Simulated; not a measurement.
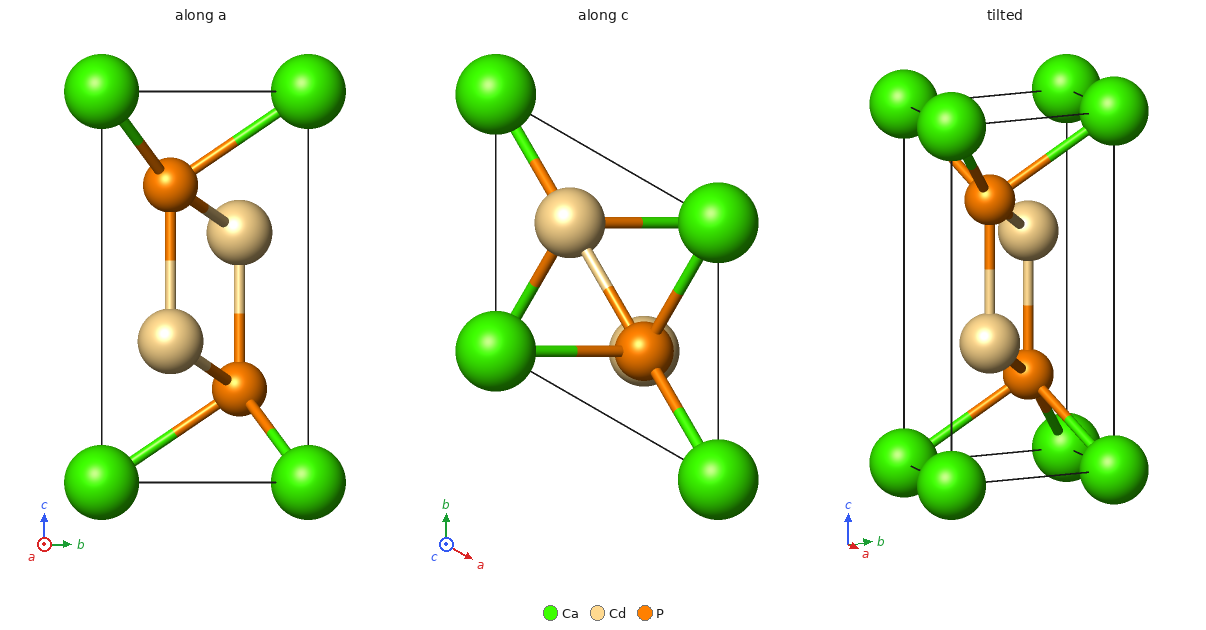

The crystal in a ball-and-stick representation, seen along the a axis, along the c axis and slightly off an axis. The outline marks the conventional unit cell.

The formula is CaCd2P2. The atoms follow space group P-3m1 (No. 164); the Bravais lattice is primitive hexagonal. In terms of structure types, this is CaAl₂Si₂ type. It has 5 atoms to the cell (1 Ca, 2 Cd, 2 P). Each Ca atom is coordinated by six P in an octahedral arrangement. Cd bonds to four P in a distorted tetrahedral arrangement. Around each P lie four Cd and three Ca. With all bonds counted the structure is a three-dimensional framework. Leaving out the bonds to Ca, what remains is CdP layers parallel to (001).

The structure comes from a structure as deposited in the Crystallography Open Database. Earlier steps of the study may have refined or changed the cell and positions. It went into a calculation with the program.

The PBEsol single point behind this (5 atoms in its input) took 78 s of wall time on one thread of Arm Neoverse V1. Command: `dft run input.yaml --threads 1 --pin off --max-ram 2560MiB --backend cpu --events-out ev --progress --plain --runs-dir out`. The host was shared with other jobs. The program was a development build.
